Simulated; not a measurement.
**Rh: a failed or faulty run and its cure**

System: Rh (I4/mmm, 2 atoms in the cell, total charge −6).
Method of the first run: DFT, r2SCAN, plane waves, PAW, no spin polarisation.

The structure derives from a Materials Project entry. Some settings of this run were made unusual or wrong on purpose. Text and figures count atoms from 1; the logs count them from 0 in places.

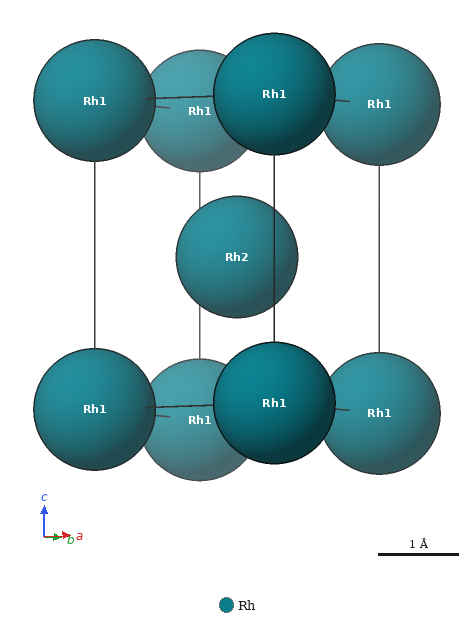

**Figure 1.** The structure as given in the input (spheres-only view of the reduced cell, seen at an oblique angle; atoms are numbered from 1 in the order of the input).

## Input file, the first run
```yaml
crystal:
  lattice:
    - [3.9072701548, 0.0, 0.0]
    - [0.0, 3.9072701548, 0.0]
    - [-1.9536350774, 0.0, 1.8527545278]
  atoms:
    - { symbol: Rh, position: [0.0, 0.0, 0.0] }
    - { symbol: Rh, position: [0.5, 0.5, 0.0] }
basis:
  ecutwfc: 500
kpoints:
  mp_grid: { grid: [9, 9, 18] }
hamiltonian:
  xc: r2scan
scf:
  occupations: { method: gaussian, width: 0.1 }
  max_iter: 60
output:
  forces: true
  eigenvalues: true
  stress: true
total_charge: -6
```

Command:
```bash
dft run input.yaml --threads 8 --pin off --max-ram 20480MiB --backend cpu --events-out ev --progress --plain --runs-dir out
```

Hardware: 8 threads of AMD EPYC (Zen 3), 189 GiB of memory available, shared host.

## Output, shortened to warnings, some set-up lines, iterations and results (the first run)
```
Basis set: ecut = 500 eV, 695 PW (Γ), exchange–correlation on 120×120×80 points (64 copies of the dense FFT grid, shifted against one another)
Symmetry: 16 space group operations
k-points: 250 of 1458
Initial density: superposition of atomic densities (neutral atoms scaled as one to the charged cell's electrons: chi_scale 0, normalization atom), corrected by the library's trained network
[...]
SCF iter   1: F=—  HF=-12731.647058 eV  |F-HF|=—  |Δ(HF+E_count)|=         —  Δρ=7.78e-1  dr2=1.44e2  dr2_τ=3.92e0  ethr=1.77e-3  ⟨swp⟩=5.6  Hψ=27621  notcnv=0
SCF iter   2: F=—  HF=-12684.096205 eV  |F-HF|=—  |Δ(HF+E_count)|=    4.76e1  Δρ=2.39e-1  dr2=1.43e1  dr2_τ=1.56e0  ethr=1.77e-3  ⟨swp⟩=4.1  Hψ=21288  notcnv=0  defer=2
SCF iter   3: F=—  HF=-12684.097423 eV  |F-HF|=—  |Δ(HF+E_count)|=   1.22e-3  Δρ=4.48e-2  dr2=2.11e-1  dr2_τ=6.32e-2  ethr=1.77e-3  ⟨swp⟩=3.9  Hψ=17437  notcnv=0  defer=6
SCF iter   4: F=—  HF=-12685.296879 eV  |F-HF|=—  |Δ(HF+E_count)|=    1.20e0  Δρ=1.06e-2  dr2=2.10e-2  dr2_τ=1.28e-2  ethr=5.28e-4  ⟨swp⟩=2.9  Hψ=13702  notcnv=0  defer=2
SCF iter   5: F=—  HF=-12685.308474 eV  |F-HF|=—  |Δ(HF+E_count)|=   1.16e-2  Δρ=3.24e-3  dr2=1.78e-3  dr2_τ=8.74e-5  ethr=5.25e-5  ⟨swp⟩=2.1  Hψ=9696  notcnv=0  defer=2
SCF iter   6: F=—  HF=-12685.309858 eV  |F-HF|=—  |Δ(HF+E_count)|=   1.38e-3  Δρ=7.76e-4  dr2=1.51e-4  dr2_τ=1.01e-5  ethr=4.46e-6  ⟨swp⟩=2.1  Hψ=9361  notcnv=0  defer=2
SCF iter   7: F=—  HF=-12685.309871 eV  |F-HF|=—  |Δ(HF+E_count)|=   1.32e-5  Δρ=1.22e-4  dr2=4.13e-6  dr2_τ=4.62e-8  ethr=3.78e-7  ⟨swp⟩=2.0  Hψ=8540  notcnv=0  defer=2
SCF iter   8: F=—  HF=-12685.309867 eV  |F-HF|=—  |Δ(HF+E_count)|=   3.60e-6  Δρ=1.91e-5  dr2=4.82e-8  dr2_τ=7.13e-9  ethr=2.50e-10  ⟨swp⟩=5.1  Hψ=32244  notcnv=0
SCF iter   9: F=-12685.309867 eV  HF=-12685.309867 eV  |F-HF|=1.87e-10  |Δ(HF+E_count)|=   4.82e-8  Δρ=2.08e-6  dr2=9.56e-10  dr2_τ=1.19e-10  ethr=1.20e-10  ⟨swp⟩=2.0  …
SCF 1 converged in 9 iterations: F = -12685.309867 eV  dr2 = 9.56e-10
SCF converged after 9 iterations
Free energy (F): -12685.309867 eV
Harris-Foulkes:  -12685.309867 eV  (|F-HF|=1.87e-10)
Internal energy: -12685.308183 eV  (E = F + TS)
E sigma→0 (E₀):  -12685.309025 eV
Entropy (-TS):   -0.001684 eV (-0.842 meV/atom)
Fermi energy:    29.724470 eV
--- Per-component energies (eV) ---
  E_band       = -29.182974
  E_kinetic    = 1325.196811
  E_local      = -3299.172917  (includes V_loc(G=0)·N_el)
  E_nonlocal   = 795.009362
  E_hartree    = 1225.861228
  E_xc         = -508.149028
  E_vxc        = -740.318478  (∫ρ·V_xc dr)
  E_paw        = -7253.222576  (= ΣΔE_a)
  E_vpaw       = -612.812665  (= ΣTr[D̂ρ^β])
  E_aug_tail   = 0.001475  (compensation charges beyond the density's cutoff)
  E_vtau       = 51.189168  (kinetic-family band-sum trace: ∫τ·v_τ [+ j·A + Jᵃ·Aᵃ] dr)
  E_ewald      = -4970.092620
  E_core_change = -0.739919  (= ΣΔE_core)
  E_smearing   = -0.001684  (= −TS)
  E_closure    = -0.000000  (closes the sum)
  E_deformation_potential = -172.054564  (in the stress; not in F)
  Σ components = -12685.309867   (vs F -12685.309867, Δ=0.00e0)
--- Forces (eV/Å), atoms counted from 1 ---
  atom   1  Rh    -0.00000000     0.00000000     0.00000000
  atom   2  Rh    -0.00000000    -0.00000000    -0.00000000
  max |Σ_I F_I| component: 1.49e-29 eV/Å
--- Stress (GPa, compression-positive) ---
       52.279418      -0.000000       0.000000
        0.000000      52.279407       0.000000
        0.000000       0.000000      56.635275
  P = ⅓ Tr σ = 53.7314 GPa (537.314 kbar)
```

Q: Diagnose this run and give a change of the input that cures it.

A: A setting was made wrong on purpose: a charge that the system can't hold (`total_charge`). So large a charge makes the cell unphysical, and its energy depends on the uniform background. The run converged all the same; its numbers are those of the faulty input and shouldn't be used.

A run of the same system that converges differs from this input as follows (lines with − go, lines with + come):
```diff
-  max_iter: 60
-total_charge: -6
```

## Output, shortened to warnings, some set-up lines, iterations and results (the second run)
```
Basis set: ecut = 500 eV, 695 PW (Γ), exchange–correlation on 120×120×80 points (64 copies of the dense FFT grid, shifted against one another)
Symmetry: 16 space group operations
k-points: 250 of 1458
Initial density: superposition of atomic densities (neutral atoms: chi_scale 0, normalization atom), corrected by the library's trained network
[...]
SCF iter   1: F=—  HF=-12830.471850 eV  |F-HF|=—  |Δ(HF+E_count)|=         —  Δρ=1.07e-2  dr2=8.23e-3  dr2_τ=1.79e-2  ethr=1.77e-3  ⟨swp⟩=5.0  Hψ=21190  notcnv=0
SCF iter   2: F=—  HF=-12830.493252 eV  |F-HF|=—  |Δ(HF+E_count)|=   2.14e-2  Δρ=6.68e-3  dr2=4.09e-3  dr2_τ=4.79e-4  ethr=2.42e-5  ⟨swp⟩=2.0  Hψ=9730  notcnv=0  defer=9
SCF iter   3: F=—  HF=-12830.494447 eV  |F-HF|=—  |Δ(HF+E_count)|=   1.19e-3  Δρ=1.98e-3  dr2=9.93e-4  dr2_τ=1.30e-4  ethr=1.20e-5  ⟨swp⟩=2.0  Hψ=7521  notcnv=0  defer=9
SCF iter   4: F=—  HF=-12830.494200 eV  |F-HF|=—  |Δ(HF+E_count)|=   2.47e-4  Δρ=4.56e-4  dr2=1.91e-5  dr2_τ=1.65e-5  ethr=2.92e-6  ⟨swp⟩=2.9  Hψ=9456  notcnv=0  defer=9
SCF iter   5: F=—  HF=-12830.494202 eV  |F-HF|=—  |Δ(HF+E_count)|=   2.19e-6  Δρ=1.34e-4  dr2=1.12e-6  dr2_τ=5.61e-7  ethr=5.61e-8  ⟨swp⟩=3.0  Hψ=10716  notcnv=0  defer=9
SCF iter   6: F=-12830.494204 eV  HF=-12830.494204 eV  |F-HF|=1.77e-9  |Δ(HF+E_count)|=   1.73e-6  Δρ=1.08e-5  dr2=1.66e-8  dr2_τ=6.06e-9  ethr=2.94e-10  ⟨swp⟩=3.4  Hψ=22404  …
SCF 1 converged in 6 iterations: F = -12830.494204 eV  dr2 = 1.66e-8
SCF converged after 6 iterations
Free energy (F): -12830.494204 eV
Harris-Foulkes:  -12830.494204 eV  (|F-HF|=1.77e-9)
Internal energy: -12830.480942 eV  (E = F + TS)
E sigma→0 (E₀):  -12830.487573 eV
Entropy (-TS):   -0.013262 eV (-6.631 meV/atom)
Fermi energy:    21.399796 eV
--- Per-component energies (eV) ---
  E_band       = -228.296679
  E_kinetic    = 1144.467096
  E_local      = -3197.952524  (includes V_loc(G=0)·N_el)
  E_nonlocal   = 710.871817
  E_hartree    = 1124.199769
  E_xc         = -432.833519
  E_vxc        = -627.078917  (∫ρ·V_xc dr)
  E_paw        = -7208.402360  (= ΣΔE_a)
  E_vpaw       = -549.440845  (= ΣTr[D̂ρ^β])
  E_aug_tail   = 0.001317  (compensation charges beyond the density's cutoff)
  E_vtau       = 42.440685  (kinetic-family band-sum trace: ∫τ·v_τ [+ j·A + Jᵃ·Aᵃ] dr)
  E_ewald      = -4970.092620
  E_core_change = -0.739919  (= ΣΔE_core)
  E_smearing   = -0.013262  (= −TS)
  E_closure    = -0.000000  (closes the sum)
  Σ components = -12830.494204   (vs F -12830.494204, Δ=0.00e0)
--- Forces (eV/Å), atoms counted from 1 ---
  atom   1  Rh     0.00000000     0.00000000     0.00000000
  atom   2  Rh     0.00000000    -0.00000000     0.00000000
  max |Σ_I F_I| component: 1.53e-29 eV/Å
--- Stress (GPa, compression-positive) ---
      -11.345623       0.000000       0.000000
        0.000000     -11.345623       0.000000
        0.000000       0.000000      -0.045924
  P = ⅓ Tr σ = -7.5791 GPa (-75.791 kbar)
```

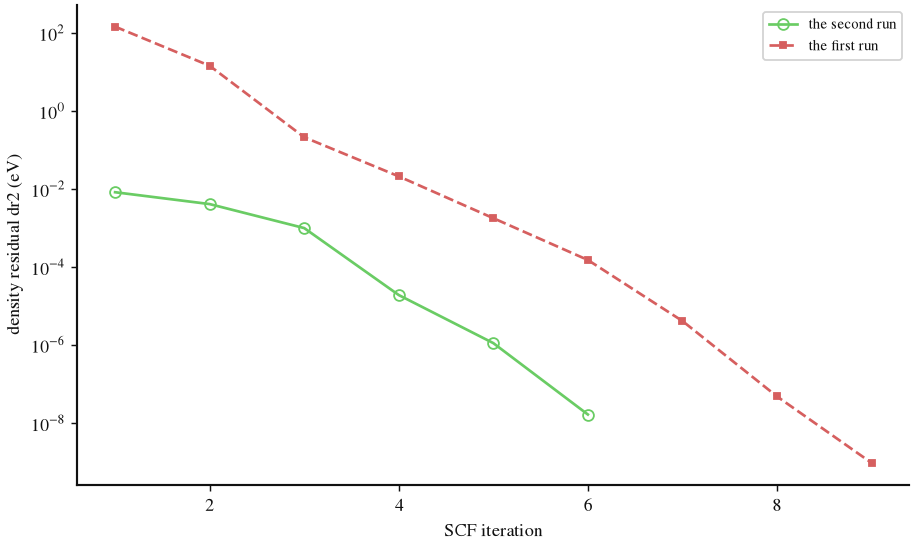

**Figure 2.** Convergence of the two runs: density residual dr2 against the SCF iteration. The second run takes 6 iterations in all, and the first run takes 9.

## The two runs side by side

```csv
quantity,the first run,the second run
outcome,converged,converged
free energy per atom (eV),−6342.6549,−6415.2471
"energy per atom, smearing taken to zero (eV)",−6342.6545,−6415.2438
gap on the mesh (eV),0.00,0.00
pressure (GPa),53.73,−7.58
largest force (eV/Å),0.000,0.000
SCF iterations,9,6
irreducible k-points,250,250
plane waves at Γ,695,695
wall time (shared host),9.1 s,6.2 s
```

The total energies belong to different systems, so their difference says nothing on which is more stable or more accurate. The pressure goes from 53.73 to −7.58 GPa. A charged cell is computed with a uniform neutralising background, so its energy and pressure depend on the cell and aren't those of a real crystal. The SCF takes 6 iterations against 9. On the same kind of shared host the second run took about 0.69 times as long.
